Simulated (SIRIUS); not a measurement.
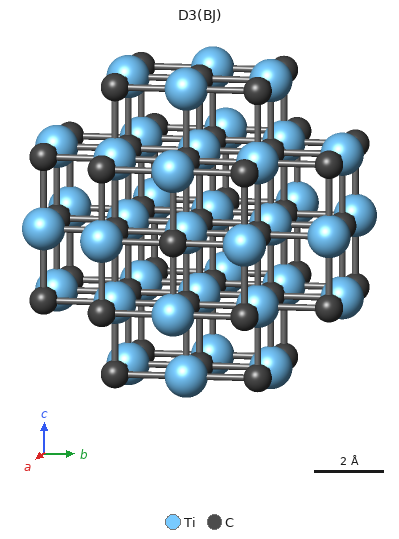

Solid TiC (set up in Fm-3m), relaxed (cell and atoms) with several dispersion corrections. The picture shows the result with D3(BJ). Style: ball-and-stick. Shown: the conventional cell (4 times the calculation's cell), slightly off an axis. Lengths and directions refer to the drawn axes.

Computed with SIRIUS 7.10.0: revPBE, dojo-sr-pbe-0.4.1-standard. Set-up: plane-wave cutoff 1152 eV; k-point mesh 6 × 6 × 6; occupations fermi-dirac; smearing width 0.05 eV; optimiser BFGS; no spin polarisation.

```tsv
dispersion correction	volume (Å³/atom)	a (Å)
none	?	?
D3(BJ)	9.713	4.267
D3	9.884	4.292
D4	9.881	4.292
```

### Estimate the missing row from the others, and compare with the calculation.

With none the volume is the largest of the series, above D3 (9.884). The calculation gives 10.282 Å³/atom (a = 4.349 Å). In order of volume: D3(BJ) < D4 ≈ D3 < none; the spread is 5.9 %.

Whether another phase lies lower wasn't checked.

Wall time of the runs with 2 atoms in the input: revPBE+D3 cell relaxation, 38 s; revPBE cell relaxation, 39 s; revPBE+D3(BJ) cell relaxation, 49 s; revPBE+D4 cell relaxation, 62 s. They ran on one thread of Arm Neoverse V1. The times give a sense of scale, and aren't a controlled comparison. The hosts were shared with other jobs.
